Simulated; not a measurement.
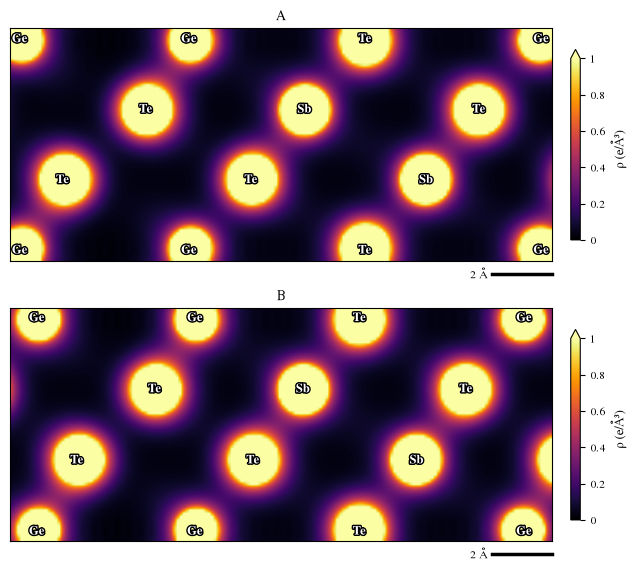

Ge2Sb2Te5. The valence electron density of two cells that differ in size and shape, on the (110) plane of each (indices in the axes of the calculation cell), at one length scale and on one colour scale; one has 26.6 and the other 27.8 Å³ an atom.

Method: DFT PBEsol, scalar-relativistic, plane waves, PAW.

In a PAW calculation such maps are meaningful between the atoms, not at the nuclei.

The larger cell:

```cif
data_structure
_symmetry_space_group_name_H-M 'P 1'
_symmetry_Int_Tables_number 1
_cell_length_a 4.0763
_cell_length_b 4.0763
_cell_length_c 17.4160
_cell_angle_alpha 90.000
_cell_angle_beta 90.000
_cell_angle_gamma 120.000
_cell_volume 250.62
loop_
_atom_site_label
_atom_site_type_symbol
_atom_site_fract_x
_atom_site_fract_y
_atom_site_fract_z
_atom_site_occupancy
Ge1 Ge 0.00000 0.00000 0.33774 1
Ge2 Ge 0.00000 0.00000 0.66226 1
Sb1 Sb 0.33333 0.66667 0.11665 1
Sb2 Sb 0.66667 0.33333 0.88335 1
Te1 Te 0.00000 0.00000 0.00000 1
Te2 Te 0.33333 0.66667 0.78140 1
Te3 Te 0.66667 0.33333 0.21860 1
Te4 Te 0.33333 0.66667 0.42022 1
Te5 Te 0.66667 0.33333 0.57978 1
```

The smaller cell: a = 4.118 Å, b = 4.118 Å, c = 16.274 Å, α = 90.00°, β = 90.00°, γ = 120.00°.

Question: Which is the denser cell? Describe the effect of the change.

Answer: Panel B is the smaller cell, by 5 % in volume. From the larger cell to the smaller, the shortest Sb–Te contact goes from 2.95 to 2.90 Å, and the density at its midpoint from 0.33 to 0.36 e/Å³; Ge–Te goes from 2.76 to 2.73 Å; the pressure goes from 2.6 to 6 GPa.

PAW datasets: the set soft_1.

Cost: of two timed runs behind this (PBEsol single point; inputs of 9 atoms), the shorter took 35 s of wall time and the longer 42 s, on 2 threads of Arm Neoverse N1. Launch command: `dft run input.yaml --threads 2 --pin off --max-ram 4096MiB --backend cpu --events-out ev --progress --plain --runs-dir out`. The hosts were shared with other jobs. The program was a development build.
